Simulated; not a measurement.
# Nd2O3 (P-3m1): relaxation of cell and atoms with BPBE

Aim: the relaxation of cell and atoms of Nd2O3 with BPBE.

Everything below comes from runs of the program. Logs are shortened: lines on timing, memory, paths and dates and some standing lists are left out, and cuts for length are marked.

**1. Starting point**

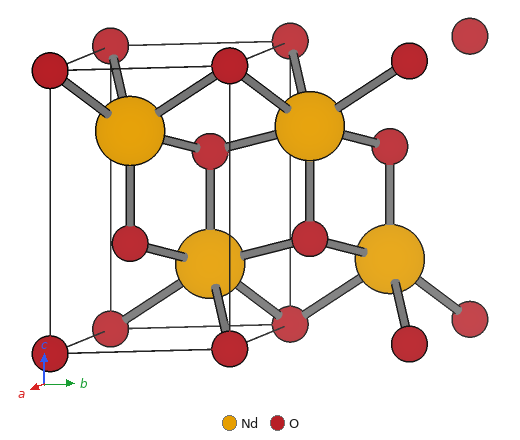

The structure, seen slightly off an axis (neodymium amber, oxygen red).

The cell is a database's computed one.

**2. Relaxation of cell and atoms, BPBE, collinear spin, ferromagnetic start**

input.yaml reads:

```yaml
crystal:
  lattice:
    - [3.8471623259, 0.0, 0.0]
    - [-1.923581163, 3.3317403067, 0.0]
    - [0.0, 0.0, 6.02041543]
  atoms:
    - { symbol: Nd, position: [0.3333333333, 0.6666666667, 0.24786006], spin: 3.0 }
    - { symbol: Nd, position: [0.6666666667, 0.3333333333, 0.75213994], spin: 3.0 }
    - { symbol: O, position: [0.0, 0.0, 0.0] }
    - { symbol: O, position: [0.3333333333, 0.6666666667, 0.64516284] }
    - { symbol: O, position: [0.6666666667, 0.3333333333, 0.35483716] }
hamiltonian:
  xc: { exchange: b88, correlation: pbe }
  pseudopotentials: { kind: paw }
magnetization:
  spin_polarized: true
kpoints:
  mp_grid: { grid: [8, 8, 5] }
scf:
  occupations: { method: fermi_dirac, width: 0.05 }
output:
  forces: true
  stress: true
  write_density: true
  write_potential: true
  elf: true
  volumetric_format: npy
relax:
  f_tol: 0.01
  max_steps: 40
  cell: { stress_tol: 0.05 }
```

Potentials or basis: built-in PAW.

Started as:

```console
$ dft run input.yaml --threads 2 --pin off --max-ram 5120MiB --backend cpu --events-out ev --progress --plain --runs-dir out
```

Output:

```text
Warning: where an SCF of this run starts from atoms to list the orders of its open shells, Nd (sites 0, 1, from 0) starts with 3.13 μB on its 4f shell, in the place of the 3.00 μB that the deck gives it: an open f shell starts with all that it can hold by Hund's first rule. To start from spheres of the given moment, type scf.initial_density.shell_occupations: []
Warning: RAYON_NUM_THREADS=2 ignored (pool sized by the plan → 2); use --threads N
band count auto-derived: 39 (N_el = 46.0; filled up to band 23; 32 by the electrons, moments and atoms)
Engine: dft, x86_64-unknown-linux-gnu
Pseudopotentials: kind: paw
Pseudopotential: Nd, paw, valence charge 14, recommended cutoff 420 eV (normal), Nd.paw
Pseudopotential: O, paw, valence charge 6, recommended cutoff 420 eV (normal), O.paw
Functional definition: unnamed
  exchange = b88_x
  correlation = pbe_c
Crystal: 5 atoms, lattice volume = 77.168 Å³
Basis set: ecut = 420 eV, 1485 PW (Γ), exchange–correlation on 54×54×90 points (8 copies of the dense FFT grid, shifted against one another)
Bands: 39, of which v1, the nominal top of the filled ones, is band 23 counted from 1 (22 counted from 0)
Symmetry: 12 space group operations
Space group: P-3m1 (ITA 164), of the structure as read, at distance tolerance 4.3e-5 Å
Magnetic group: BNS 164.85 (UNI 1315), of the structure as read, at distance tolerance 4.3e-5 Å
k-points: 40 of 320
Non-local potential: Nd, projectors of the file, l = 0: 3, l = 1: 2, l = 2: 2, l = 3: 3
Non-local potential: O, projectors of the file, l = 0: 2, l = 1: 2, l = 2: 1
PAW form: soft (Blöchl's): semilocal exchange-correlation on the pseudo side does not see the compensation charge
PAW frozen core: Nd, regenerated for the run's functional, and the local potential with it (the file was generated under x = pbe(κ = 0.804, μ = 0.2195149727645171), c = pbe(β = 0.06672455060314922))
PAW frozen core: O, regenerated for the run's functional, and the local potential with it (the file was generated under x = pbe(κ = 0.804, μ = 0.2195149727645171), c = pbe(β = 0.06672455060314922))
PAW one-centre angular grid: Nd, 590 points (default); XC on 64 Gauss nodes
PAW one-centre angular grid: O, 110 points (default); XC on 64 Gauss nodes
Initial density: superposition of atomic densities (chi_scale 0.1, normalization cell, long waves kept (reshape's long-wave potential 0.03 eV rms))
Starting moments: Σ|m| = 6 μB on 2 of 5 sites
Initial wavefunctions: pseudopotential atomic-orbital guess
Functional: x = b88, c = pbe(β = 0.06672455060314922)
SCF iter   1: F=—  HF=-16428.063933 eV  |F-HF|=—  |Δ(HF+E_count)|=         —  Δρ=6.92e-2 (↑6.92e-2 ↓5.81e-2)  dr2=5.40e0  dr2_m=1.69e0  M=6.000 μB ∫|m|=6.567 μB  β_m=0.30  ethr=3.10e-3  ⟨swp⟩=5.8  Hψ=11345  notcnv=0  defer=9
Mixer restart at iter 1: flushing history
preconditioner: auto → Kerker (q_TF=auto, 2.503 Å⁻¹)  [metal: Δε(μ)=0.001 eV  Ē_g=11.505 eV  σ=0.050 eV  W_gap=0.01  n_scr=22 (ndim 8)  ℏωp=27.4 eV  f_vac=0.000  D(μ)=30.36/eV (n_scr^D=760)]
spin=Collinear: Kerker preconditioning applied to the charge; magnetization (m = ρ↑ − ρ↓) channel mixes plain (no charge-response kernel on spin).
SCF iter   2: F=—  HF=-16428.479629 eV  |F-HF|=—  |Δ(HF+E_count)|=   4.16e-1  Δρ=4.17e-2 (↑4.17e-2 ↓3.68e-2)  dr2=1.64e0  dr2_m=7.97e-1  M=6.000 μB ∫|m|=6.508 μB  β_m=0.48  ethr=3.10e-3  ⟨swp⟩=3.0  Hψ=5870  notcnv=0  defer=291
SCF iter   3: F=—  HF=-16429.402798 eV  |F-HF|=—  |Δ(HF+E_count)|=         —  Δρ=2.25e-2 (↑2.25e-2 ↓1.36e-2)  dr2=5.33e-1  dr2_m=1.28e-1  M=6.000 μB ∫|m|=6.457 μB  β_m=0.48  ethr=3.10e-3  ⟨swp⟩=3.4  Hψ=6248  notcnv=0  defer=291
Mixer restart at iter 3: flushing history
SCF iter   4: F=—  HF=-16429.638051 eV  |F-HF|=—  |Δ(HF+E_count)|=   2.35e-1  Δρ=1.60e-2 (↑1.60e-2 ↓8.30e-3)  dr2=2.82e-1  dr2_m=5.03e-2  M=6.000 μB ∫|m|=6.404 μB  β_m=0.66  ethr=1.16e-3  ⟨swp⟩=2.2  Hψ=4198  notcnv=0  defer=291
SCF iter   5: F=—  HF=-16429.812014 eV  |F-HF|=—  |Δ(HF+E_count)|=   1.74e-1  Δρ=6.25e-3 (↑6.25e-3 ↓5.94e-3)  dr2=9.32e-2  dr2_m=1.79e-3  M=6.000 μB ∫|m|=6.316 μB  β_m=0.63  ethr=6.13e-4  ⟨swp⟩=2.6  Hψ=5817  notcnv=0  defer=291
SCF iter   6: F=—  HF=-16429.804314 eV  |F-HF|=—  |Δ(HF+E_count)|=   7.70e-3  Δρ=3.48e-3 (↑3.48e-3 ↓2.00e-3)  dr2=2.25e-2  dr2_m=1.90e-3  M=6.000 μB ∫|m|=6.299 μB  β_m=0.82  ethr=2.03e-4  ⟨swp⟩=2.1  Hψ=5109  notcnv=0  defer=411
SCF iter   7: F=—  HF=-16429.816326 eV  |F-HF|=—  |Δ(HF+E_count)|=   1.20e-2  Δρ=1.77e-3 (↑1.77e-3 ↓1.36e-3)  dr2=1.06e-2  dr2_m=2.58e-4  M=6.000 μB ∫|m|=6.301 μB  β_m=0.88  ethr=4.89e-5  ⟨swp⟩=2.7  Hψ=5341  notcnv=0  defer=475
SCF iter   8: F=—  HF=-16429.822160 eV  |F-HF|=—  |Δ(HF+E_count)|=   5.83e-3  Δρ=8.60e-4 (↑8.60e-4 ↓4.91e-4)  dr2=2.00e-3  dr2_m=8.68e-5  M=6.000 μB ∫|m|=6.290 μB  β_m=0.94  ethr=2.31e-5  ⟨swp⟩=2.0  Hψ=4856  notcnv=0  defer=475
SCF iter   9: F=—  HF=-16429.823587 eV  |F-HF|=—  |Δ(HF+E_count)|=   1.43e-3  Δρ=5.53e-4 (↑5.53e-4 ↓5.15e-4)  dr2=7.92e-4  dr2_m=1.04e-5  M=6.000 μB ∫|m|=6.287 μB  β_m=0.87  ethr=4.35e-6  ⟨swp⟩=2.0  Hψ=4435  notcnv=0  defer=475
[... 128 lines left out ...]
SCF iter   6: F=-16429.829968 eV  HF=-16429.829968 eV  |F-HF|=1.46e-11  |Δ(HF+E_count)|=  4.73e-11  Δρ=4.85e-8 (↑4.85e-8 ↓3.48e-8)  dr2=8.77e-12  dr2_m=1.38e-13  M=6.000 μB ∫|m|=6.289 μB  ethr=1.00e-12  ⟨swp⟩=6.1  Hψ=13325  notcnv=0
SCF 9 converged in 6 iterations: F = -16429.829968 eV  dr2 = 8.77e-12
relax step   9: F+E_penalty+E_count = -16429.82996753 eV  Δ(F+E_penalty+E_count) = +1.726e-4 eV  max|allowed force component| = 3.667e-5 eV/Å  Δτ_max = 0.0000 Å  P = -0.004 GPa  Ω = 75.986 Å³  stress off target by 5.97e-3 GPa  SCF on the basis re-selected at this cell (its energy is not comparable with the rows above)  (6 SCF iters)
basis re-selected at this cell: Δ(F+E_penalty+E_count) = +1.726e-4 eV, ΔP = -0.002 GPa vs the last step (what re-selecting the basis moved, of the pressure what is left beyond the Pulay correction that the steps carried, after the strain that the cell walked since its last selection, with what the two solves' SCF thresholds leave and, on support functions, any second-order correction that the steps lacked; it is no measure of the basis error at this ecutwfc). This SCF's stress stands 5.97e-3 GPa from its target on what of the cell is left free (relax.cell.stress_tol is 5.00e-2 GPa) and its largest allowed force component is 3.67e-5 eV/Å (relax.f_tol is 1.00e-2 eV/Å): within both
SCF converged after 6 iterations
Magnetization: 6.0000 μB (26.0000 up, 20.0000 down)
Absolute magnetization: 6.2871 μB (∫|ρ↑−ρ↓|, with the PAW one-centre terms)
Spin contamination: 0.0210 ħ² per cell (⟨S²⟩ above its minimum at these occupations)
Per-site moments (μB) at R_I (Å): [(2.8698940377498072, 0.9480412505612561), (2.8698940377498077, 0.9480412505612561), (-0.05532997371395596, 1.092345309592386), (-0.03913844127101573, 0.9480412505612561), (-0.039138441271016566, 0.9480412505612561)]
Free energy (F): -16429.829968 eV
Harris-Foulkes:  -16429.829968 eV  (|F-HF|=1.46e-11)
Internal energy: -16429.827244 eV  (E = F + TS)
E sigma→0 (E₀):  -16429.828606 eV
Entropy (-TS):   -0.002723 eV (-0.545 meV/atom)
Fermi energy:    12.924233 eV
--- Per-component energies (eV) ---
  E_band       = 62.380866
  E_kinetic    = 1255.029337
  E_local      = -2140.092562  (includes V_loc(G=0)·N_el)
  E_nonlocal   = 229.843297
  E_hartree    = 825.469350
  E_xc         = -680.233554
  E_vxc        = -779.299681  (∫ρ·V_xc dr)
  E_paw        = -12128.621626  (= ΣΔE_a)
  E_vpaw       = -154.045406  (= ΣTr[D̂ρ^β])
  E_aug_tail   = 0.007271  (compensation charges beyond the density's cutoff)
  E_ewald      = -3791.185473
  E_core_change = -0.043286  (= ΣΔE_core)
  E_smearing   = -0.002723  (= −TS)
  E_closure    = -0.000000  (closes the sum)
  Σ components = -16429.829968   (vs F -16429.829968, Δ=0.00e0)
--- Forces (eV/Å), atoms counted from 1 ---
  atom   1  Nd    -0.00000000     0.00000000    -0.00003667
  atom   2  Nd     0.00000000    -0.00000000     0.00003667
  atom   3  O      0.00000000     0.00000000     0.00000000
  atom   4  O     -0.00000000     0.00000000     0.00000499
  atom   5  O      0.00000000    -0.00000000    -0.00000499
  max |Σ_I F_I| component: 9.25e-18 eV/Å
--- Stress (GPa, compression-positive) ---
       -0.005968       0.000000       0.000000
        0.000000      -0.005968      -0.000000
        0.000000      -0.000000       0.001184
  P = ⅓ Tr σ = -0.0036 GPa (-0.036 kbar)
--- Band table (eV; the first three rows and the last of 80) ---
  k-point 0 ↑: bands = ["-24.1639", "-24.0282", "-7.2918", "-5.1348", "-5.0871", "-5.0871", "-4.9609", "-4.9261", "-4.9261", "-4.7169", "-2.8445", "8.2412", "8.2412", "8.3858", "8.3858", "8.3873", "8.7926", "10.1402", "10.1402", "10.5582", "12.2787", "12.2787", "12.5142", "12.5244", "12.5500", "12.5500", "13.3090", "13.3407", "13.3407", "13.5037", "13.6250", "13.6482", "13.6482", "13.8878", "15.6857", "15.8783", "15.8783", "16.9346", "17.8905"]
  k-point 1 ↑: bands = ["-24.1511", "-24.0414", "-7.2065", "-5.5765", "-5.0725", "-5.0725", "-4.9990", "-4.9410", "-4.9410", "-4.2195", "-2.9319", "8.0489", "8.0489", "8.1112", "8.5850", "8.5850", "9.1000", "10.1506", "10.1506", "10.3418", "12.2931", "12.2931", "12.5089", "12.5089", "12.5151", "12.5235", "13.3178", "13.3443", "13.3443", "13.4429", "13.6582", "13.6582", "13.6687", "13.8581", "16.0405", "16.0405", "16.0776", "16.9533", "18.1450"]
  k-point 2 ↑: bands = ["-24.1176", "-24.0757", "-7.0129", "-6.0542", "-5.0360", "-5.0360", "-4.9879", "-4.9781", "-4.9781", "-3.6699", "-3.1837", "7.8747", "7.9010", "7.9010", "8.7418", "8.7418", "9.4910", "9.9025", "10.1706", "10.1706", "12.3302", "12.3302", "12.4335", "12.4335", "12.5173", "12.5212", "13.3324", "13.3486", "13.3486", "13.3722", "13.6749", "13.6749", "13.7465", "13.8183", "16.3605", "16.3605", "16.6412", "17.2564", "17.8261"]
  k-point 39 ↓: bands = ["-22.6855", "-22.6789", "-7.2168", "-7.1035", "-5.6951", "-4.5481", "-4.2477", "-4.1778", "-3.2682", "-2.1123", "-1.9644", "8.0332", "8.4674", "8.9128", "9.2708", "9.4788", "9.8467", "9.9804", "10.2983", "10.4676", "14.3866", "14.5102", "14.5606", "14.5916", "14.7560", "14.7602", "14.8037", "14.8296", "15.1703", "15.3479", "15.4064", "15.4311", "15.5558", "15.5597", "16.4089", "17.1429", "17.8812", "17.9676", "18.2718"]
--- Relaxed structure (7 steps of the walk, 6 accepted, 2 SCFs on fresh bases) ---
  F+E_penalty+E_count = -16429.82996753 eV   max|allowed force component| = 3.667e-5 eV/Å   (the final SCF, on the basis selected at the relaxed cell)
  cell:  # Å, volume = 75.9865 Å³
    - [3.8121626016044012, 2.8604890826972404e-11, -1.5404134921449058e-18]
    - [-1.906081300826973, 3.3014296563320853, 7.702067460724528e-19]
    - [-2.4105895127615406e-18, -1.8087552858454294e-29, 6.037578987231398]
  atoms:
    - { symbol: Nd, position: [0.33333333333333326, 0.6666666666666665, 0.2438911124560775] }
    - { symbol: Nd, position: [0.6666666666666665, 0.3333333333333333, 0.7561088875439225] }
    - { symbol: O, position: [4.0399994622957667e-35, 3.831121320389809e-36, -1.1591269220898192e-69] }
    - { symbol: O, position: [0.33333333333333326, 0.6666666666666665, 0.6465047358691841] }
    - { symbol: O, position: [0.6666666666666665, 0.3333333333333333, 0.35349526413081583] }
```

It took 64 s on 2 threads of AMD EPYC 7B13 (Zen 3), shared host; peak memory 0.65 GiB.

Results:

```
Free energy                : -16429.8300 eV
Relaxed volume             : 15.20 Å³/atom
Relaxed cell               : a = 3.812 Å, b = 3.812 Å, c = 6.038 Å, α = 90.00°, β = 90.00°, γ = 120.00°
Space group after relaxing : P-3m1 (No. 164)
Energy gained by relaxing  : 3.5 meV/atom
Ionic steps                : 8
Pressure after relaxing    : 0.0 GPa
Band gap on the k mesh     : 0.46 eV, indirect (least direct gap 0.47 eV)
Net moment                 : 6.00 μB per cell
Absolute moment            : 6.29 μB per cell
Site moments               : Nd +2.87; O -0.06, -0.04 μB
```

Step by step:
```
step  energy change (eV)  largest force (eV/Å)  volume (Å³)
   1              0.0000                0.3261        77.17
   2             -0.0184                0.1010        76.06
   3             -0.0209                0.0343        75.89
   4             -0.0206                0.0381        76.15
   5             -0.0211                0.0003        76.03
   6             -0.0177                0.0004        76.03
   7             -0.0179                0.0000        75.99
   8             -0.0177                0.0000        75.99
```

Final structure:
```cif
data_structure
_symmetry_space_group_name_H-M 'P 1'
_symmetry_Int_Tables_number 1
_cell_length_a 3.8122
_cell_length_b 3.8122
_cell_length_c 6.0376
_cell_angle_alpha 90.000
_cell_angle_beta 90.000
_cell_angle_gamma 120.000
_cell_volume 75.99
loop_
_atom_site_label
_atom_site_type_symbol
_atom_site_fract_x
_atom_site_fract_y
_atom_site_fract_z
_atom_site_occupancy
Nd1 Nd 0.33333 0.66667 0.24389 1
Nd2 Nd 0.66667 0.33333 0.75611 1
O1 O 0.00000 0.00000 0.00000 1
O2 O 0.33333 0.66667 0.64650 1
O3 O 0.66667 0.33333 0.35350 1
```

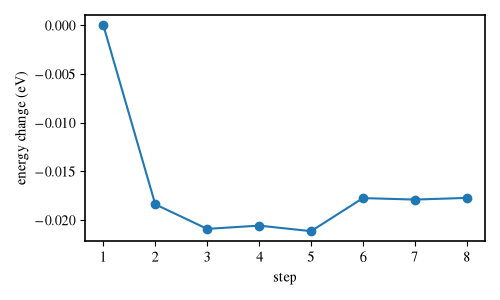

Energy along the run.

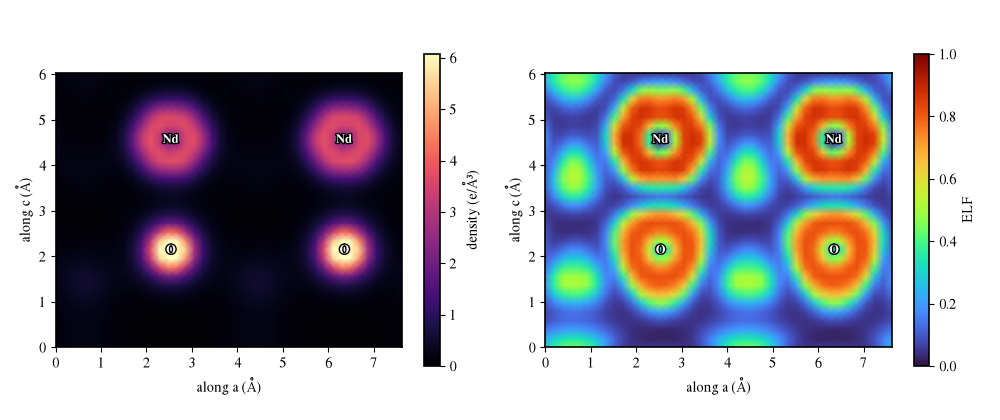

Density (left) and ELF (right) in the ac plane at y = 0.333 (fractional), which holds Nd and O. Only atoms in the plane are labelled; the density scale stops at 6.07 e/Å³. Both are smooth PAW fields of the valence electrons: close to the nuclei they are not physical.

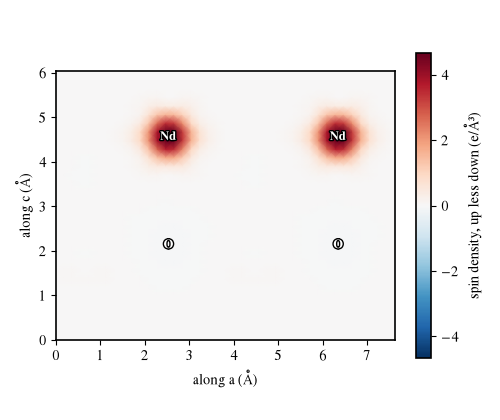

Spin density in the ac plane at y = 0.333 (fractional), which holds Nd and O.

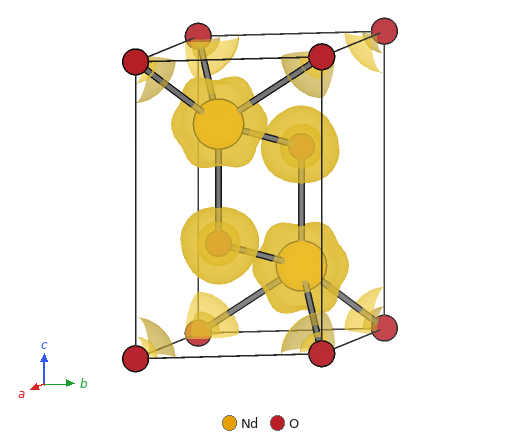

Surface of ELF = 0.77, just under the lower of the main maxima, in one cell; it is cut at the cell's faces.

Maxima of ELF: 0.83 in the shell around O, 0.6 Å from O.

Caveat: the magnetic or orbital state may not be the lowest; odd divisions of the mesh miss points on the zone boundary, where band edges often lie, so the gap on the mesh can be too wide; the plane-wave basis is chosen anew once the cell has moved, so the energies of steps on either side of that aren't comparable; the pressure holds a Pulay correction of +0.5 GPa for the finite cutoff; spin-orbit coupling is left out, which moves the levels of the heavy elements; without U or exact exchange the open f shell lies at the Fermi level, which spoils levels, moments and volumes. A k mesh can miss the band edges.
